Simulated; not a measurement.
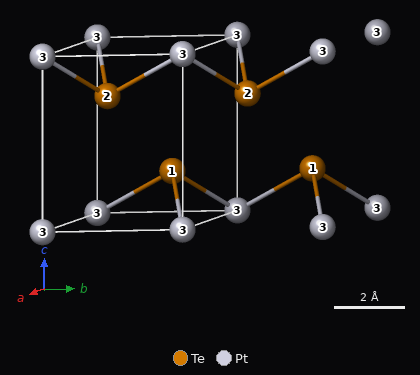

The structure as given in the input (ball-and-stick view of the cell of the calculation, repeated 1 × 2 × 1, seen slightly off an axis; atoms are numbered from 1 in the order of the input). An atom can appear more than once, as a periodic image. Near neighbours in the periodic cell (some may lie outside the picture): Te has 3 Pt at 2.71 Å; Pt has 6 Te at 2.71 Å.

Density-of-states calculation, with input and output: PtTe₂ (part 1 of 2)

PtTe₂ (P-3m1, 3 atoms in the cell), computed with DFT B3LYP, scalar-relativistic, plane waves, PAW, no spin polarisation.

The structure derives from an entry of the Crystallography Open Database. Figures and captions count atoms from 1; the log counts them from 0 in places.

### Input file
```yaml
crystal:
  lattice:
    - [4.0597560713, 0.0, 0.0]
    - [-2.0298780356, 3.515851891, 0.0]
    - [0.0, 0.0, 5.1053346822]
  atoms:
    - { symbol: Te, position: [0.3333333333, 0.6666666667, 0.2657259878] }
    - { symbol: Te, position: [0.6666666667, 0.3333333333, 0.7342740122] }
    - { symbol: Pt, position: [0.0, 0.0, 0.0] }
basis:
  ecutwfc: 420
  ecutrho_ratio: 4
kpoints:
  mp_grid: { grid: [6, 6, 4] }
hamiltonian:
  xc: b3lyp
scf:
  occupations: { method: gaussian, width: 0.05 }
  n_extra_bands: 11
output:
  forces: true
  stress: true
  eigenvalues: true
  populations: true
  dos: { projected: true, de: 0.02 }
  write_density: true
  write_potential: true
  elf: true
  volumetric_format: npy
```

Launched with:
```bash
dft run input.yaml --threads 4 --pin off --max-ram 8192MiB --backend cpu --events-out ev --progress --plain --runs-dir out
```

### Output
```
Warning: output.stress: scf.convergence.dr2_threshold = 1e-7 eV (the SCF's general default) is looser than the 3e-10 eV advised for a printed stress (1e-10 eV for each atom of the cell: 3). What an SCF threshold leaves in a stress goes as its square root, and in the free energy as the threshold itself, and one threshold admits the most on a small cell: of the crystals measured, under no hybrid functional and no lock of the moments, on runs that ended without the residual-converged pass, on stresses that held no estimate of that error, the worst erred by over 100 MPa in a component at 1e-7 eV an atom and by under 5 at 1e-10. Set scf.convergence.dr2_threshold to 3e-10 eV or tighter. The threshold is an SCF's pass mark: one that does not reach it within its budget of iterations ends unconverged, or closes short of it on a stop that the run arms, and scf.convergence.dr2_threshold's page says what that costs each kind of run
Warning: output.stress: scf.exx.energy_threshold = 1e-6 eV is looser than the 3e-8 eV advised for a stress under a hybrid functional (1e-8 eV for each atom of the cell: 3). Every SCF of the exchange loop can meet its threshold on dr2 while the loop round them stops early: no threshold on dr2 bounds what that leaves in the stress. Set scf.exx.energy_threshold to 3e-8 eV or tighter. The threshold is the loop's pass mark: a loop that does not reach it within its budget of cycles ends unconverged, and scf.exx.energy_threshold's page has the law
scf.n_extra_bands = 11 over 25 filled bands (N_el = 50.0): the run solves 36 bands
Engine: dft, aarch64-unknown-linux-gnu
Pseudopotentials: kind: paw
Pseudopotential: Te, paw, valence charge 16, recommended cutoff 420 eV (normal), Te.paw
Pseudopotential: Pt, paw, valence charge 18, recommended cutoff 420 eV (normal), Pt.paw
Functional definition: B3LYP
  parameter a0 = 0.2
  parameter ax = 0.72
  parameter ac = 0.81
  exchange = (1 - a0 - ax)*slater_x + ax*b88_x + a0*exact_x
  correlation = (1 - ac)*vwn_rpa_c + ac*lyp_c
Crystal: 3 atoms, lattice volume = 72.871 Å³
Basis set: ecut = 420 eV, 1409 PW (Γ), exchange–correlation on 60×60×72 points (8 copies of the dense FFT grid, shifted against one another)
Bands: 36, of which v1, the nominal top of the filled ones, is band 25 counted from 1 (24 counted from 0)
Symmetry: 12 space group operations
Space group: P-3m1 (ITA 164), of the structure as read, at distance tolerance 4.2e-5 Å
k-points: 24 of 144
Non-local potential: Te, projectors of the file, l = 0: 2, l = 1: 2, l = 2: 2, l = 3: 2
Non-local potential: Pt, projectors of the file, l = 0: 3, l = 1: 2, l = 2: 2, l = 3: 1
PAW form: soft (Blöchl's): semilocal exchange-correlation on the pseudo side does not see the compensation charge
PAW frozen core: Te, regenerated for the run's functional, and the local potential with it (the file was generated under x = pbe(κ = 0.804, μ = 0.2195149727645171), c = pbe(β = 0.06672455060314922))
PAW frozen core: Pt, regenerated for the run's functional, and the local potential with it (the file was generated under x = pbe(κ = 0.804, μ = 0.2195149727645171), c = pbe(β = 0.06672455060314922))
PAW one-centre angular grid: Te, 590 points (default); XC on 64 Gauss nodes
PAW one-centre angular grid: Pt, 590 points (default); XC on 64 Gauss nodes
Initial density: superposition of atomic densities (neutral atoms: chi_scale 0, normalization atom), corrected by the library's trained network
Initial wavefunctions: pseudopotential atomic-orbital guess
Functional: x = 0.1 slater + 0.9 b88, c = 0.19 vwn_rpa + 0.81 lyp, warm-up for x = 0.08 slater + 0.72 b88 + 0.2 exact, c = 0.19 vwn_rpa + 0.81 lyp
SCF iter   1: F=—  HF=-26521.327595 eV  |F-HF|=—  |Δ(HF+E_count)|=         —  Δρ=7.04e-3  dr2=3.70e-2  ethr=1.77e-3  ⟨swp⟩=12.1  Hψ=4097  notcnv=0
preconditioner: auto → none  [insulator: Δε(μ)=0.156 eV  Ē_g=12.369 eV  σ=0.050 eV  W_gap=0.84  n_scr=22 (ndim 8)  ℏωp=20.4 eV  f_vac=0.010  D(μ)=0.63/eV (n_scr^D=2)]
SCF iter   2: F=—  HF=-26521.320373 eV  |F-HF|=—  |Δ(HF+E_count)|=   7.22e-3  Δρ=3.93e-3  dr2=1.91e-2  ethr=7.39e-5  ⟨swp⟩=4.4  Hψ=2220  notcnv=0  defer=9
SCF iter   3: F=—  HF=-26521.320307 eV  |F-HF|=—  |Δ(HF+E_count)|=   6.62e-5  Δρ=4.07e-3  dr2=2.05e-2  ethr=3.83e-5  ⟨swp⟩=3.3  Hψ=1984  notcnv=0  defer=4
iter 4 solved again at ethr=2.06e-7 eV; its pass at ethr=3.83e-5 eV (dr2=1.03e-4 eV) is discarded
SCF iter   4: F=—  HF=-26521.316616 eV  |F-HF|=—  |Δ(HF+E_count)|=   3.69e-3  Δρ=4.73e-4  dr2=1.10e-4  ethr=2.06e-7  ⟨swp⟩=4.1  Hψ=3587  notcnv=0  defer=2
SCF iter   5: F=—  HF=-26521.316606 eV  |F-HF|=—  |Δ(HF+E_count)|=   1.06e-5  Δρ=1.37e-4  dr2=5.43e-6  ethr=2.06e-7  ⟨swp⟩=2.1  Hψ=1470  notcnv=0  defer=1
SCF iter   6: F=—  HF=-26521.316609 eV  |F-HF|=—  |Δ(HF+E_count)|=   3.45e-6  Δρ=4.54e-5  dr2=5.75e-7  ethr=1.09e-8  ⟨swp⟩=3.0  Hψ=1867  notcnv=0  defer=1
SCF iter   7: F=—  HF=-26521.316610 eV  |F-HF|=—  |Δ(HF+E_count)|=   5.57e-7  Δρ=9.37e-6  dr2=5.50e-8  ethr=1.15e-9  ⟨swp⟩=3.0  Hψ=1955  notcnv=0  defer=1
SCF iter   8: F=—  HF=-26521.316610 eV  |F-HF|=—  |Δ(HF+E_count)|=   2.04e-8  Δρ=2.25e-6  dr2=2.47e-9  ethr=1.10e-10  ⟨swp⟩=3.0  Hψ=1718  notcnv=0  defer=1
SCF iter   9: F=-26521.316610 eV  HF=-26521.316610 eV  |F-HF|=1.24e-10  |Δ(HF+E_count)|=  1.56e-10  Δρ=5.09e-7  dr2=2.19e-10  ethr=4.94e-12  ⟨swp⟩=3.0  Hψ=1985  notcnv=0
SCF 1 converged in 9 iterations: F = -26521.316610 eV  dr2 = 2.19e-10
  greatest PAW one-centre occupation: 1.000 electrons in one spin orbital (limit 2), on the Pt atom at site 2 (counted from 0), in its partial waves of l = 0
Initial density: handed on by an earlier stage of this run
Initial wavefunctions: those handed on with the density
Functional: x = 0.08 slater + 0.72 b88 + 0.2 exact, c = 0.19 vwn_rpa + 0.81 lyp
Frozen-core exchange: fock
iter 1 solved again at ethr=4.33e-5 eV; its pass at ethr=1.00e-1 eV (dr2=2.16e-2 eV) is discarded
SCF iter   1: F=—  HF=-26527.513948 eV  |F-HF|=—  |Δ(HF+E_count)|=         —  Δρ=5.37e-3  dr2=2.37e-2  ethr=4.33e-5  ⟨swp⟩=5.0  Hψ=4140  notcnv=0
preconditioner: auto → none  [insulator: Δε(μ)=0.589 eV  Ē_g=14.159 eV  σ=0.050 eV  W_gap=0.87  n_scr=22 (ndim 8)  ℏωp=20.4 eV  f_vac=0.014  D(μ)=0.67/eV (n_scr^D=2)]
SCF iter   2: F=—  HF=-26527.514276 eV  |F-HF|=—  |Δ(HF+E_count)|=   3.27e-4  Δρ=5.30e-3  dr2=3.16e-2  ethr=4.33e-5  ⟨swp⟩=3.1  Hψ=2199  notcnv=0
SCF iter   3: F=—  HF=-26527.508444 eV  |F-HF|=—  |Δ(HF+E_count)|=   5.83e-3  Δρ=2.05e-3  dr2=2.08e-3  ethr=4.33e-5  ⟨swp⟩=3.0  Hψ=1815  notcnv=0
SCF iter   4: F=—  HF=-26527.508250 eV  |F-HF|=—  |Δ(HF+E_count)|=   1.94e-4  Δρ=3.23e-4  dr2=1.26e-3  ethr=1.73e-6  ⟨swp⟩=3.0  Hψ=1553  notcnv=0
SCF iter   5: F=—  HF=-26527.508247 eV  |F-HF|=—  |Δ(HF+E_count)|=   2.79e-6  Δρ=9.03e-5  dr2=2.63e-6  ethr=6.22e-8  ⟨swp⟩=3.2  Hψ=1985  notcnv=0
SCF iter   6: F=—  HF=-26527.508246 eV  |F-HF|=—  |Δ(HF+E_count)|=   4.48e-7  Δρ=1.75e-5  dr2=2.02e-7  ethr=5.25e-9  ⟨swp⟩=3.3  Hψ=2099  notcnv=0
SCF iter   7: F=-26527.508246 eV  HF=-26527.508246 eV  |F-HF|=2.62e-9  |Δ(HF+E_count)|=   7.53e-8  Δρ=4.66e-6  dr2=9.49e-9  ethr=4.04e-10  ⟨swp⟩=3.7  Hψ=2150  notcnv=0  defer=1
SCF 2 converged in 7 iterations: F = -26527.508246 eV  dr2 = 9.49e-9
  Residual-converged pass: ⟨swp⟩=3.2  Hψ=1722  notcnv=0  max |occ|·‖R‖ = 6.7e-6 eV (tolerance 6.7e-6 eV)  dr2=9.28e-9  dr2_onsite=3.09e-9  max |Δocc| = 2.0e-10
hybrid outer 1: dexx = +7.860e-3 eV, tail = 3.00e-3 eV
Frozen-core exchange: fock
SCF iter   1: F=—  HF=-26527.517319 eV  |F-HF|=—  |Δ(HF+E_count)|=         —  Δρ=7.67e-4  dr2=1.82e-4  ethr=3.00e-5  ⟨swp⟩=3.2  Hψ=1770  notcnv=0
preconditioner: auto → none  [insulator: Δε(μ)=0.495 eV  Ē_g=14.139 eV  σ=0.050 eV  W_gap=0.89  n_scr=22 (ndim 8)  ℏωp=20.4 eV  f_vac=0.014  D(μ)=0.69/eV (n_scr^D=2)]
SCF iter   2: F=—  HF=-26527.517313 eV  |F-HF|=—  |Δ(HF+E_count)|=   5.96e-6  Δρ=1.81e-4  dr2=6.77e-5  ethr=2.31e-7  ⟨swp⟩=3.8  Hψ=1796  notcnv=0
SCF iter   3: F=—  HF=-26527.517613 eV  |F-HF|=—  |Δ(HF+E_count)|=   3.00e-4  Δρ=2.19e-4  dr2=2.62e-5  ethr=1.32e-8  ⟨swp⟩=4.1  Hψ=2364  notcnv=0
SCF iter   4: F=-26527.517608 eV  HF=-26527.517608 eV  |F-HF|=8.19e-8  |Δ(HF+E_count)|=   4.85e-6  Δρ=2.04e-5  dr2=3.91e-6  ethr=1.32e-8  ⟨swp⟩=3.0  Hψ=1659  notcnv=0
SCF 3 stopped early in 4 iterations: F = -26527.517608 eV  dr2 = 3.91e-6
  Residual-converged pass: ⟨swp⟩=3.9  Hψ=2247  notcnv=0  max |occ|·‖R‖ = 6.3e-6 eV (tolerance 6.7e-6 eV)  dr2=3.89e-6  dr2_onsite=4.94e-8  max |Δocc| = 1.3e-9
hybrid outer 2: dexx = +3.611e-4 eV, tail = 8.78e-5 eV, Δε = 7.14e-2 eV (about 4.33e-3 eV left of the loop's levels), ΔF = 4.37e-2 eV/Å (tail 1.19e-2)
Frozen-core exchange: fock
SCF iter   1: F=—  HF=-26527.516887 eV  |F-HF|=—  |Δ(HF+E_count)|=         —  Δρ=4.50e-5  dr2=2.25e-5  ethr=8.92e-8  ⟨swp⟩=5.2  Hψ=2101  notcnv=0
preconditioner: auto → none  [insulator: Δε(μ)=0.492 eV  Ē_g=14.141 eV  σ=0.050 eV  W_gap=0.90  n_scr=22 (ndim 8)  ℏωp=20.4 eV  f_vac=0.014  D(μ)=0.69/eV (n_scr^D=2)]
SCF iter   2: F=—  HF=-26527.516887 eV  |F-HF|=—  |Δ(HF+E_count)|=   4.09e-7  Δρ=1.31e-5  dr2=2.12e-5  ethr=2.75e-9  ⟨swp⟩=3.0  Hψ=1709  notcnv=0
SCF iter   3: F=—  HF=-26527.517622 eV  |F-HF|=—  |Δ(HF+E_count)|=   7.35e-4  Δρ=4.11e-5  dr2=2.01e-6  ethr=1.35e-10  ⟨swp⟩=4.5  Hψ=2867  notcnv=0
SCF iter   4: F=—  HF=-26527.517622 eV  |F-HF|=—  |Δ(HF+E_count)|=   3.99e-7  Δρ=4.77e-6  dr2=6.74e-7  ethr=1.35e-10  ⟨swp⟩=4.0  Hψ=2184  notcnv=0
SCF iter   5: F=—  HF=-26527.517624 eV  |F-HF|=—  |Δ(HF+E_count)|=   1.91e-6  Δρ=1.53e-5  dr2=1.32e-6  ethr=1.70e-11  ⟨swp⟩=4.4  Hψ=2556  notcnv=0  defer=2
SCF iter   6: F=—  HF=-26527.517625 eV  |F-HF|=—  |Δ(HF+E_count)|=   1.86e-6  Δρ=1.46e-5  dr2=2.97e-6  ethr=1.70e-11  ⟨swp⟩=4.0  Hψ=1928  notcnv=0  defer=7
SCF iter   7: F=—  HF=-26527.517630 eV  |F-HF|=—  |Δ(HF+E_count)|=   4.50e-6  Δρ=1.94e-5  dr2=7.20e-6  ethr=1.70e-11  ⟨swp⟩=4.3  Hψ=2105  notcnv=0  defer=3
SCF iter   8: F=—  HF=-26527.517641 eV  |F-HF|=—  |Δ(HF+E_count)|=   1.10e-5  Δρ=2.93e-5  dr2=1.60e-5  ethr=1.70e-11  ⟨swp⟩=4.2  Hψ=2288  notcnv=0  defer=1
SCF iter   9: F=—  HF=-26527.517665 eV  |F-HF|=—  |Δ(HF+E_count)|=   2.44e-5  Δρ=4.08e-5  dr2=2.35e-5  ethr=1.70e-11  ⟨swp⟩=4.2  Hψ=2626  notcnv=0  defer=1
SCF iter  10: F=—  HF=-26527.517702 eV  |F-HF|=—  |Δ(HF+E_count)|=   3.70e-5  Δρ=4.23e-5  dr2=1.09e-5  ethr=1.70e-11  ⟨swp⟩=4.1  Hψ=2740  notcnv=0  defer=1
SCF iter  11: F=—  HF=-26527.517702 eV  |F-HF|=—  |Δ(HF+E_count)|=   2.53e-7  Δρ=1.09e-5  dr2=9.96e-6  ethr=1.70e-11  ⟨swp⟩=4.1  Hψ=2697  notcnv=0
Mixer restart at iter 11: flushing history
SCF iter  12: F=—  HF=-26527.517725 eV  |F-HF|=—  |Δ(HF+E_count)|=   2.27e-5  Δρ=1.84e-5  dr2=9.41e-7  ethr=1.70e-11  ⟨swp⟩=4.1  Hψ=2153  notcnv=0  defer=1
SCF iter  13: F=—  HF=-26527.517728 eV  |F-HF|=—  |Δ(HF+E_count)|=   3.37e-6  Δρ=8.28e-6  dr2=1.34e-7  ethr=1.70e-11  ⟨swp⟩=4.1  Hψ=2457  notcnv=0  defer=1
SCF iter  14: F=—  HF=-26527.517728 eV  |F-HF|=—  |Δ(HF+E_count)|=   2.54e-7  Δρ=1.48e-5  dr2=2.74e-7  ethr=1.70e-11  ⟨swp⟩=4.1  Hψ=2357  notcnv=0  defer=1
SCF iter  15: F=—  HF=-26527.517728 eV  |F-HF|=—  |Δ(HF+E_count)|=   6.27e-8  Δρ=4.15e-6  dr2=2.99e-8  ethr=1.70e-11  ⟨swp⟩=4.0  Hψ=2050  notcnv=0  defer=1
SCF iter  16: F=—  HF=-26527.517728 eV  |F-HF|=—  |Δ(HF+E_count)|=   5.57e-9  Δρ=7.99e-7  dr2=5.27e-10  ethr=1.70e-11  ⟨swp⟩=3.1  Hψ=1831  notcnv=0  defer=1
SCF iter  17: F=-26527.517728 eV  HF=-26527.517728 eV  |F-HF|=7.28e-12  |Δ(HF+E_count)|=  8.37e-11  Δρ=2.97e-7  dr2=4.63e-11  ethr=1.38e-12 (applied; sched 1.00e-12)  ⟨swp⟩=2.9  Hψ=1534  notcnv=0
SCF 4 converged in 17 iterations: F = -26527.517728 eV  dr2 = 4.63e-11
  Residual-converged pass: ⟨swp⟩=3.6  Hψ=1997  notcnv=0  max |occ|·‖R‖ = 2.7e-7 eV (tolerance 2.7e-7 eV)  dr2=4.42e-11  dr2_onsite=1.88e-12  max |Δocc| = 3.2e-14
hybrid outer 3: dexx = +3.511e-4 eV, tail = 7.67e-3 eV, Δε = 4.94e-2 eV (about 2.08e-3 eV left of the loop's levels), ΔF = 9.59e-4 eV/Å (tail 6.78e-2)
Frozen-core exchange: fock
```

Timing: the B3LYP single point behind this (3 atoms in its input) took 46 s of wall time on 4 threads of Arm Neoverse V1, with a peak memory of 2.1 GiB. The host was shared, so the time is rough. The program was a development build.
